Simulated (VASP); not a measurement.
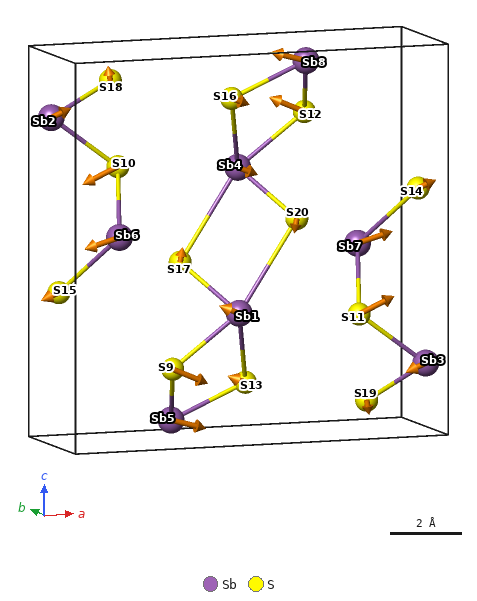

A relaxation of a crystal of Sb2S3 (set up in Pnma). The starting structure is drawn; orange arrows show the displacements (the part carried along by the change of the cell is left out), magnified 10 times.

A ball-and-stick model of the cell of the calculation, seen slightly off an axis.

The run lets cell and atoms move.

Method: Kohn-Sham DFT of a periodic cell, PBE, VASP PAW PBE potentials, recommended (VASP).

The input:
```
ALGO = Normal ; EDIFF = 1E-6
EDIFFG = -0.01 ; ENCUT = 600
GGA = PE ; IBRION = 2
ISIF = 3 ; ISMEAR = 0
KPAR = 4 ; LASPH = True
LCHARG = False ; LREAL = False
LWAVE = False ; NELM = 80
NSW = 90 ; PREC = Accurate
SIGMA = 0.03
```

Run as
```bash
cat potpaw_PBE.64/Sb/POTCAR potpaw_PBE.64/S/POTCAR > POTCAR
mpirun -np 4 vasp_std > vasp.out
```

Q: Describe the change and its energy.

A: After 28 geometry steps the energy has fallen by 11.8 meV per atom. The largest force component goes from 0.33 to 0.0095 eV/Å. The pressure goes from 2.47 to 0.03 GPa. The largest moves relative to the cell, 0.12 Å, are those of S9, S10, S11 and S12. S9 goes along [2 0 −1]. By element the largest moves are S 0.12 Å, Sb 0.11 Å. The drawn cell changes as follows: a 11.311 → 12.148 Å (+7.4 %), b 3.839 → 3.869 Å (+0.8 %), c 11.223 → 11.241 Å (+0.2 %); the volume changes by +8.4 %. Some distances before and after: Sb1–S20 3.164 → 3.218 Å, Sb1–S13 3.110 → 3.147 Å, Sb1–S9 2.518 → 2.548 Å, Sb1–S17 2.541 → 2.567 Å. The space group stays Pnma (No. 62).

Limits of the set-up: without a dispersion correction the spacing of layers or molecules that only dispersion holds together is unreliable.

Cost: the PBE cell relaxation behind this (20 atoms in its input) took 3.2 h of wall time on 4 MPI ranks of Intel Xeon Platinum 8488C (Sapphire Rapids). The host was shared with other jobs.
